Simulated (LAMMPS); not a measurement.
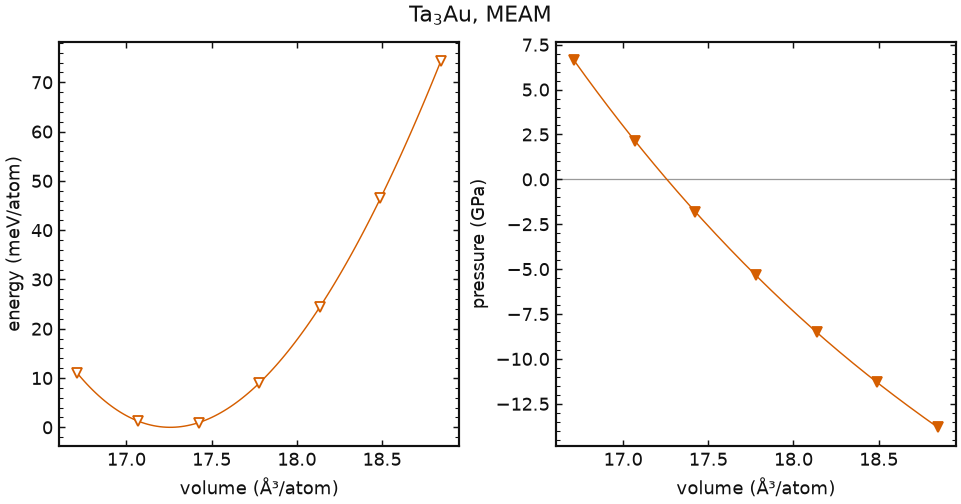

Method: interatomic potential or force field; energies at scaled volumes of the given cell, shape and fractions fixed unless a setting frees them, counted from the fit's minimum, third-order Birch-Murnaghan fit (LAMMPS 22 Jul 2025 update 4). All runs: no spin-orbit coupling.

method MEAM; potentials library.meam.

Cell as given: a = 5.220 Å, b = 5.220 Å, c = 5.220 Å, α = 90.00°, β = 90.00°, γ = 90.00°; 8 atoms.

Caption: Energy and pressure against volume for Ta₃Au, space group Pm-3n (No. 223).

A third-order Birch–Murnaghan fit gives V0 = 17.26 Å³/atom, B0 = 192 GPa and B′ = 4.6. The energy is 10.92 meV/atom at volume 16.71 Å³/atom and 74.42 meV/atom at 18.85 Å³/atom; the lowest computed point is at volume 17.42 Å³/atom (0.95 meV/atom). The pressure falls from 6.62 GPa at volume 16.71 Å³/atom to −13.81 GPa at 18.85 Å³/atom, and changes sign near 17.26 Å³/atom.

Note: cross terms by mixing rule.

Time and hardware: the LAMMPS run behind this took 0.08 s on one thread of AMD EPYC 9R45 (Zen 5). The command was `lmp -in in.lammps -log none -nocite`. The host was shared with other jobs, which can slow a run.
